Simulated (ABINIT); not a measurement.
# Positron calculation of CdSe (part 2 of 2)

CdSe (F-43m, 2 atoms in the cell); Kohn-Sham DFT of a periodic cell, LDA, JTH PAW LDA v2.0, no spin polarisation (ABINIT 10.8.3); cutoff 326.54 eV, 6×6×6 k-mesh, fermi-dirac of 0.05 eV. The structure derives from a Materials Project entry.

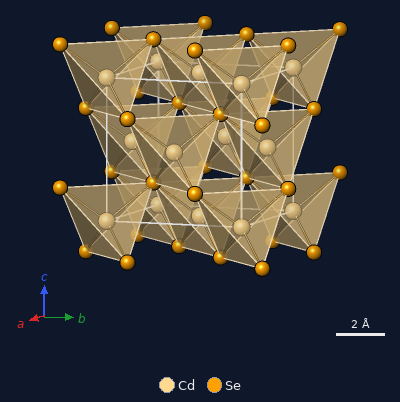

*The structure (polyhedral view of the cell 4 times as large as that of the calculation, set on its symmetry axes, seen slightly off an axis; polyhedra are completed across the faces of the cell).*

What the program printed, continued:
```
--- !EnergyTerms
iteration_state     : {dtset: 1, }
comment             : Components of total free energy in Hartree
kinetic             :  1.62520151084678E+01
hartree             :  1.50077560094009E+01
xc                  : -9.47134509679754E+00
Ewald energy        : -4.05359592411572E+01
psp_core            :  2.56023186229229E+00
local_psp           : -4.54854586985882E+01
PAW spherical_terms :  4.28505127059662E+00
internal            : -5.73877087857854E+01
'-kT*entropy'       : -1.59093541205131E-05
total_energy        : -5.73877246951395E+01
total_energy_eV     : -1.56159954245746E+03
...

--- !EnergyTermsDC
iteration_state     : {dtset: 1, }
comment             : '"Double-counting" decomposition of free energy'
band_energy         : -3.44571858516271E+00
Ewald energy        : -4.05359592411572E+01
psp_core            :  2.56023186229229E+00
xc_dc               : -1.69733442009967E+01
PAW spherical_terms :  1.00708070174303E+00
internal            : -5.73877094632812E+01
'-kT*entropy'       : -1.59093541205131E-05
total_energy_dc     : -5.73877253726354E+01
total_energy_dc_eV  : -1.56159956089306E+03
...

--- !EnergyTermsWithPAWCore
iteration_state     : {dtset: 1, }
comment             : 'Components of total free energy, including PAW core contributions'
Total energy        : -8.01664058146279E+03
Total energy DC     : -8.01664058214029E+03
Total energy (eV)   : -2.18143903257390E+05
Total energy DC (eV): -2.18143903275825E+05
...

 Cartesian components of stress tensor (hartree/bohr^3)
  sigma(1 1)=  2.19874269E-04  sigma(3 2)=  0.00000000E+00
  sigma(2 2)=  2.19874269E-04  sigma(3 1)=  0.00000000E+00
  sigma(3 3)=  2.19874269E-04  sigma(2 1)=  0.00000000E+00

-Cartesian components of stress tensor (GPa)         [Pressure= -6.4689E+00 GPa]
- sigma(1 1)=  6.46892432E+00  sigma(3 2)=  0.00000000E+00
- sigma(2 2)=  6.46892432E+00  sigma(3 1)=  0.00000000E+00
- sigma(3 3)=  6.46892432E+00  sigma(2 1)=  0.00000000E+00

================================================================================
== DATASET  2 ==================================================================

--- !DatasetInfo
iteration_state: {dtset: 2, }
dimensions: {natom: 2, nkpt: 1, mband: 1, nsppol: 1, nspinor: 1, nspden: 1, mpw: 375, }
cutoff_energies: {ecut:  12.0, pawecutdg:  24.0, }
electrons: {nelect:   1.00000000E+00, charge:   0.00000000E+00, occopt:   2.00000000E+00, tsmear:   1.00000000E-02, }
meta: {optdriver: 0, ionmov: 0, optcell: 0, iscf: 17, paral_kgb: 0, }
...

 mkfilename : getden/=0, take file _DEN from output of DATASET   1.

 Exchange-correlation functional for the present dataset will be:
  LDA: Perdew-Wang 92 LSD fit to Ceperley-Alder data - ixc=7
  J.P.Perdew and Y.Wang, PRB 45, 13244 (1992)

 Real(R)+Recip(G) space primitive vectors, cartesian coordinates (Bohr,Bohr^-1):
 R(1)=  0.0000000  5.8019717  5.8019717  G(1)= -0.0861776  0.0861776  0.0861776
 R(2)=  5.8019717  0.0000000  5.8019717  G(2)=  0.0861776 -0.0861776  0.0861776
 R(3)=  5.8019717  5.8019717  0.0000000  G(3)=  0.0861776  0.0861776 -0.0861776
 Unit cell volume ucvol=  3.9062210E+02 bohr^3
 Angles (23,13,12)=  6.00000000E+01  6.00000000E+01  6.00000000E+01 degrees

 Coarse grid specifications (used for wave-functions):

 getcut: wavevector=  0.0000  0.0000  0.0000  ngfft=  27  27  27
         ecut(hartree)=     12.000   => boxcut(ratio)=   2.03502

 Fine grid specifications (used for densities):

 getcut: wavevector=  0.0000  0.0000  0.0000  ngfft=  40  40  40
         ecut(hartree)=     24.000   => boxcut(ratio)=   2.21054

 getcut : COMMENT -
  Note that boxcut > 2.2 ; recall that boxcut=Gcut(box)/Gcut(sphere) = 2
  is sufficient for exact treatment of convolution.
  Such a large boxcut is a waste : you could raise ecut
  e.g. ecut=   29.318958 Hartrees makes boxcut=2

--- Pseudopotential description ------------------------------------------------
- pspini: atom type   1  psp file is ./Cd.LDA_PW-JTH.xml
 Pseudopotential format is: paw10
 basis_size (lnmax)=  6 (lmn_size= 18), orbitals=   0   0   1   1   2   2
 Spheres core radius: rc_sph= 2.50233826
 Shapefunction is BESSEL type: shapef(r,l)=aa(1,l)*jl(q(1,l)*r)+aa(2,l)*jl(q(2,l)*r)
 Radius for shape functions =  2.31074885
 Compensation charge density is not taken into account in XC energy/potential

- pspini: atom type   2  psp file is ./Se.LDA_PW-JTH.xml
 Pseudopotential format is: paw10
 basis_size (lnmax)=  4 (lmn_size=  8), orbitals=   0   0   1   1
 Spheres core radius: rc_sph= 2.21132333
 Shapefunction is BESSEL type: shapef(r,l)=aa(1,l)*jl(q(1,l)*r)+aa(2,l)*jl(q(2,l)*r)
 Radius for shape functions =  2.00656599
 Compensation charge density is not taken into account in XC energy/potential

--------------------------------------------------------------------------------

================================================================================

--- !BeginCycle
iteration_state: {dtset: 2, }
solver: {iscf: 17, nstep: 80, nline: 4, wfoptalg: 10, }
tolerances: {toldfe: 1.00E-09, }
...

     iter   Etot(hartree)      deltaE(h)  residm     nres2
 ETOT  1  -57.216418899762    -5.722E+01 1.487E+00 1.340E-01
 ETOT  2  -57.293552099972    -7.713E-02 2.308E-01 1.906E-01
 ETOT  3  -57.379369497115    -8.582E-02 6.261E-01 4.079E-01
 ETOT  4  -57.635230748102    -2.559E-01 3.954E-01 2.581E-01
 ETOT  5  -57.704700353503    -6.947E-02 5.248E-02 9.414E-02
 ETOT  6  -57.709921981203    -5.222E-03 1.427E-02 3.628E-02
 ETOT  7  -57.710503033286    -5.811E-04 2.683E-03 2.500E-02
 ETOT  8  -57.710578113650    -7.508E-05 1.415E-04 1.780E-02
 ETOT  9  -57.710356738740     2.214E-04 3.428E-05 1.121E-02
 ETOT 10  -57.710555464333    -1.987E-04 2.218E-05 9.487E-03
 ETOT 11  -57.710552211247     3.253E-06 4.299E-06 1.026E-02
 ETOT 12  -57.710556681017    -4.470E-06 1.989E-06 9.737E-03
 ETOT 13  -57.710557087119    -4.061E-07 4.560E-07 3.608E-03
 ETOT 14  -57.710557139567    -5.245E-08 2.163E-07 1.485E-05
 ETOT 15  -57.710557367121    -2.276E-07 5.058E-08 5.123E-06
 ETOT 16  -57.710557407632    -4.051E-08 2.593E-08 3.977E-07
 ETOT 17  -57.710557395952     1.168E-08 6.585E-09 3.589E-08
 ETOT 18  -57.710557396611    -6.596E-10 3.410E-09 1.106E-10
 ETOT 19  -57.710557397760    -1.148E-09 9.068E-10 4.930E-11
 ETOT 20  -57.710557398133    -3.737E-10 4.628E-10 3.014E-12
 ETOT 21  -57.710557398264    -1.304E-10 1.247E-10 7.645E-13

 At SCF step   21, etot is converged :
  for the second time, diff in etot=  1.304E-10 < toldfe=  1.000E-09

--- !ResultsGS
iteration_state: {dtset: 2, }
comment   : Summary of ground state results
lattice_vectors:
- [  0.0000000,   5.8019717,   5.8019717, ]
- [  5.8019717,   0.0000000,   5.8019717, ]
- [  5.8019717,   5.8019717,   0.0000000, ]
lattice_lengths: [   8.20523,    8.20523,    8.20523, ]
lattice_angles: [ 60.000,  60.000,  60.000, ] # degrees, (23, 13, 12)
lattice_volume:   3.9062210E+02
convergence: {deltae: -1.304E-10, res2:  7.645E-13, residm:  1.247E-10, diffor:  0.000E+00, }
etotal    :  -5.77105574E+01
entropy   :   0.00000000E+00
fermie    :  -3.22831595E-01
cartesian_stress_tensor: null
pressure_GPa: null
xred      :
- [  0.0000E+00,   0.0000E+00,   0.0000E+00, Cd]
- [  2.5000E-01,   2.5000E-01,   2.5000E-01, Se]
cartesian_forces: null
force_length_stats: {min: null, max: null, mean: null, }
...

 Integrated electronic density in atomic spheres:
 ------------------------------------------------
 Atom  Sphere_radius  Integrated_density
    1        2.50234          0.02902883
    2        2.21132          0.02632060

--------------------------------------------------------------------------------
 Results for electron-positron annihilation:

2 computations of positron lifetime have been performed (with different enhancement factors).

########## Lifetime computation 1

 # Zero-positron density limit of Arponen and Pajanne provided by Boronski & Nieminen
   + GGA corrections
   Ref.: Boronski and R.M. Nieminen, Phys. Rev. B 34, 3820 (1986)
         B. Barbiellini, M.J. Puska, T. Torsti and R.M.Nieminen, Phys. Rev. B 51, 7341 (1995)
 # Enhancement factor of Boronski & Nieminen
   Ref.: Boronski and R.M. Nieminen, Phys. Rev. B 34, 3820 (1986)

 Positron lifetime                         (ps)   =  3.79042716E+02
 Positron lifetime with IPM for core elec. (ps)   =  3.82591503E+02
 Annihilation rate                         (ns-1) =  2.63822508E+00
 Annihilation rate with IPM for core elec. (ns-1) =  2.61375382E+00

 Annihilation rate core/valence decomposition:
   Core    contribution to ann.rate          (ns-1) =  2.02368791E-01
   Valence contribution to ann.rate          (ns-1) =  2.43585629E+00
   Core    contribution to ann.rate with IPM (ns-1) =  1.65090443E-01
   Valence contribution to ann.rate with IPM (ns-1) =  2.44866337E+00

 Annihilation rate PAW decomposition:
   Plane-wave contribution to ann.rate          (ns-1) =  2.54073947E+00
   Plane-wave valence contribution to ann.rate  (ns-1) =  2.46674118E+00
   On-site core contribution to ann.rate        (ns-1) =  1.28370498E-01
   On-site valence contribution to ann.rate     (ns-1) = -3.08848895E-02
   Plane-wave contribution to ann.rate with IPM (ns-1) =  2.51361130E+00
   Plane-wave core contrb. to ann.rate with IPM (ns-1) =  3.45855351E-02

########## Lifetime computation 2

 # Zero-positron density limit of Arponen and Pajanne provided by Boronski & Nieminen
   + GGA corrections
   Ref.: Boronski and R.M. Nieminen, Phys. Rev. B 34, 3820 (1986)
         B. Barbiellini, M.J. Puska, T. Torsti and R.M.Nieminen, Phys. Rev. B 51, 7341 (1995)
 # Enhancement factor of Boronski & Nieminen IN THE RPA LIMIT
   Ref.: Boronski and R.M. Nieminen, Phys. Rev. B 34, 3820 (1986)

 Positron lifetime                         (ps)   =  2.93626062E+02
 Positron lifetime with IPM for core elec. (ps)   =  2.95104867E+02
 Annihilation rate                         (ns-1) =  3.40569223E+00
 Annihilation rate with IPM for core elec. (ns-1) =  3.38862591E+00

 Annihilation rate core/valence decomposition:
   Core    contribution to ann.rate          (ns-1) =  2.02634300E-01
   Valence contribution to ann.rate          (ns-1) =  3.20305793E+00
   Core    contribution to ann.rate with IPM (ns-1) =  1.65090443E-01
   Valence contribution to ann.rate with IPM (ns-1) =  3.22353547E+00

 Annihilation rate PAW decomposition:
   Plane-wave contribution to ann.rate          (ns-1) =  3.30826043E+00
   Plane-wave valence contribution to ann.rate  (ns-1) =  3.23398212E+00
   On-site core contribution to ann.rate        (ns-1) =  1.28355987E-01
   On-site valence contribution to ann.rate     (ns-1) = -3.09241828E-02
   Plane-wave contribution to ann.rate with IPM (ns-1) =  3.28852471E+00
   Plane-wave core contrb. to ann.rate with IPM (ns-1) =  3.45855351E-02

      (*) IPM=Independent particle Model

================================================================================

 ----iterations are completed or convergence reached----

 Mean square residual over all n,k,spin=   12.466E-11; max=  12.466E-11
 reduced coordinates (array xred) for    2 atoms
       0.000000000000      0.000000000000      0.000000000000
       0.250000000000      0.250000000000      0.250000000000
 rms dE/dt=  0.0000E+00; max dE/dt=  0.0000E+00; dE/dt below (all hartree)
    1       0.000000000000      0.000000000000      0.000000000000
    2       0.000000000000      0.000000000000      0.000000000000

 cartesian coordinates (angstrom) at end:
    1      0.00000000000000     0.00000000000000     0.00000000000000
    2      1.53513559932086     1.53513559932086     1.53513559932086
 length scales=  8.205227063230  8.205227063230  8.205227063230 bohr
              =  4.342019169200  4.342019169200  4.342019169200 angstroms
 Fermi (or HOMO) energy (hartree) =  -0.32283   Average Vxc (hartree)=  -0.27026
 Eigenvalues (hartree) for nkpt=   1  k points:
 kpt#   1, nband=  1, wtk=  1.00000, kpt=  0.0000  0.0000  0.0000 (reduced coord)
  -0.32283

--- !EnergyTerms
iteration_state     : {dtset: 2, }
comment             : Components of total free energy in Hartree
kinetic             :  9.76685946401209E-02
local_psp           : -7.08120489520908E-01
PAW spherical_terms : -5.07999622078481E-03
positronic          : -6.15531891101566E-01
electronic          : -5.73877253726354E+01
electron_positron_interaction:  2.92699445252905E-01
total_energy        : -5.77105578184840E+01
total_energy_eV     : -1.57038427926979E+03
...

--- !EnergyTermsDC
iteration_state     : {dtset: 2, }
comment             : '"Double-counting" decomposition of free energy'
band_energy         : -3.22831595348225E-01
PAW spherical_terms :  0.00000000000000E+00
electron_positron_dc: -2.92699875533111E-01
positronic          : -6.15531470881335E-01
electronic          : -5.73877253726354E+01
electron_positron_interaction:  2.92699445252905E-01
total_energy_dc     : -5.77105573982638E+01
total_energy_dc_eV  : -1.57038426783501E+03
...

== END DATASET(S) ==============================================================
================================================================================

 -outvars: echo values of variables after computation  --------
            acell      8.2052270632E+00  8.2052270632E+00  8.2052270632E+00 Bohr
           etotal1    -5.7387725373E+01
           etotal2    -5.7710557398E+01
            fcart1    -4.5321426711E-32 -4.5321426711E-32 -4.5321426711E-32
                       4.5321426711E-32  4.5321426711E-32  4.5321426711E-32
            fcart2     9.9999999999E+99  9.9999999999E+99  9.9999999999E+99
                       9.9999999999E+99  9.9999999999E+99  9.9999999999E+99
            rprim      0.0000000000E+00  7.0710678120E-01  7.0710678120E-01
                       7.0710678120E-01  0.0000000000E+00  7.0710678120E-01
                       7.0710678120E-01  7.0710678120E-01  0.0000000000E+00
           strten1     2.1987426852E-04  2.1987426852E-04  2.1987426852E-04
                       0.0000000000E+00  0.0000000000E+00  0.0000000000E+00
           strten2     9.9999999999E+99  9.9999999999E+99  9.9999999999E+99
                       9.9999999999E+99  9.9999999999E+99  9.9999999999E+99
           xangst      0.0000000000E+00  0.0000000000E+00  0.0000000000E+00
                       1.5351355993E+00  1.5351355993E+00  1.5351355993E+00
             xred      0.0000000000E+00  0.0000000000E+00  0.0000000000E+00
                       2.5000000000E-01  2.5000000000E-01  2.5000000000E-01
 Calculation completed.
```

This output came from the following input.

Input file:
```
ndtset 2

pp_dirpath "./"
pseudos "Cd.LDA_PW-JTH.xml, Se.LDA_PW-JTH.xml"

acell 4.3420191692 4.3420191692 4.3420191692 Angstrom
rprim
     0.0000000000     0.7071067812     0.7071067812
     0.7071067812     0.0000000000     0.7071067812
     0.7071067812     0.7071067812     0.0000000000
ntypat 2
znucl 48 34
natom 2
typat 1 2
xred
            0.0            0.0            0.0
            1/4            1/4            1/4

ecut 12.0
pawecutdg 24.0

ixc 7

nstep 80

iomode 3
prteig 0
prtebands 0
prtwf 0

kptopt1 1
ngkpt1 6 6 6
nshiftk1 1
shiftk1 0.0 0.0 0.0
nband1 13
occopt1 3
tsmear1 0.05 eV
tolvrs1 1.0e-10
prtden1 1

positron2 1
ixcpositron2 3
getden2 1
kptopt2 0
nkpt2 1
kpt2 0.0 0.0 0.0
nband2 1
occopt2 2
occ2 1.0
posocc2 1.0
toldfe2 1.0e-9
optforces2 0
optstress2 0
prtden2 0
```

Launch command:
```bash
abinit run.abi > log 2>&1
```

Key numbers:

```json
{"quantity": "outcome", "value": "converged"}
{"quantity": "space group (tolerance 0.01 Å)", "value": "F-43m (216)"}
{"quantity": "electrons treated", "value": "18"}
{"quantity": "free energy", "value": "−1561.5996 eV"}
{"quantity": "positron lifetime (one of the program's estimates)", "value": "293.6 ps"}
{"quantity": "Fermi energy", "value": "1.200 eV"}
{"quantity": "gap on the k-point mesh", "value": "0.26 eV"}
{"quantity": "pressure", "value": "−6.47 GPa"}
{"quantity": "largest force (length of the vector)", "value": "under 0.001 eV/Å"}
{"quantity": "hardware", "value": "1 thread of Arm Neoverse V2, 24 GiB of memory available, shared host"}
{"quantity": "wall time", "value": "8.3 s"}
{"quantity": "peak memory", "value": "0.08 GiB"}
```

Points of doubt noted for this run: PAW basis incomplete for positron. The cell is under a tension of 6.5 GPa at this level, so it is not at its equilibrium volume.
